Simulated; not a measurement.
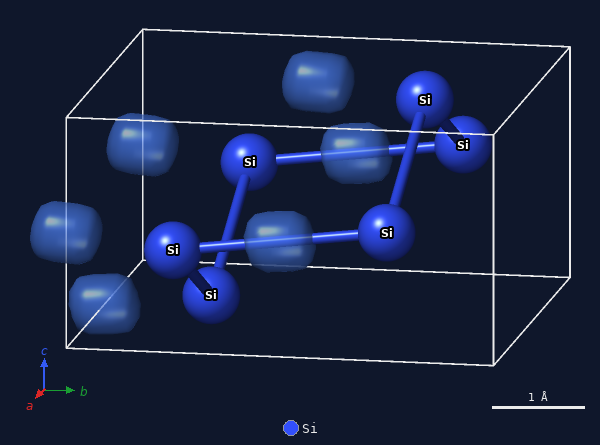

The picture shows: Si. Isosurface of the electron localisation function at 0.85 (blue), seen slightly off an axis. Only the valence region is drawn (cores and ρ < 0.01 e/Å³ removed). Sticks mark near contacts.

Space group Imma; changed on purpose from its base cell (zz strain of +1 %, PAW files); computed pressure about 14 GPa in this cell.

Theory: DFT, PBE, PAW with the program's default frozen-core files, scalar-relativistic.

Core electrons are frozen (PAW), and the valence fields are smoothed inside the atomic spheres.

```yaml
crystal:
  lattice:
    - [4.50200, 0.00000, 0.00000]
    - [0.00000, 4.73700, 0.00000]
    - [0.00000, 0.00000, 2.57550]
  atoms:
    - { symbol: Si, position: [0.50000, 0.25000, 0.05700] }
    - { symbol: Si, position: [0.00000, 0.75000, 0.55700] }
    - { symbol: Si, position: [0.00000, 0.25000, 0.44300] }
    - { symbol: Si, position: [0.50000, 0.75000, 0.94300] }
```

**Where are the electrons localised?**

The surface consists of four regions between bonded Si–Si atoms, counted in one cell of 4 atoms. Regions shared between cells count once. Along the contacts the grid gives the following. Si–Si (2.39 Å): the ELF peaks at about 0.90 between the atoms. Si–Si (2.46 Å): the ELF peaks at about 0.85 between the atoms.

Time and hardware: the run behind this (2 atoms in its input) needed 5.7 s on one thread of Intel Xeon 6975P-C (Granite Rapids), with a peak memory of 0.48 GiB. Command: `dft run input.yaml --threads 1 --pin off --max-ram 3072MiB --backend cpu --events-out ev --progress --plain --runs-dir out`. The host was shared, so the time is rough. The program was a development build.
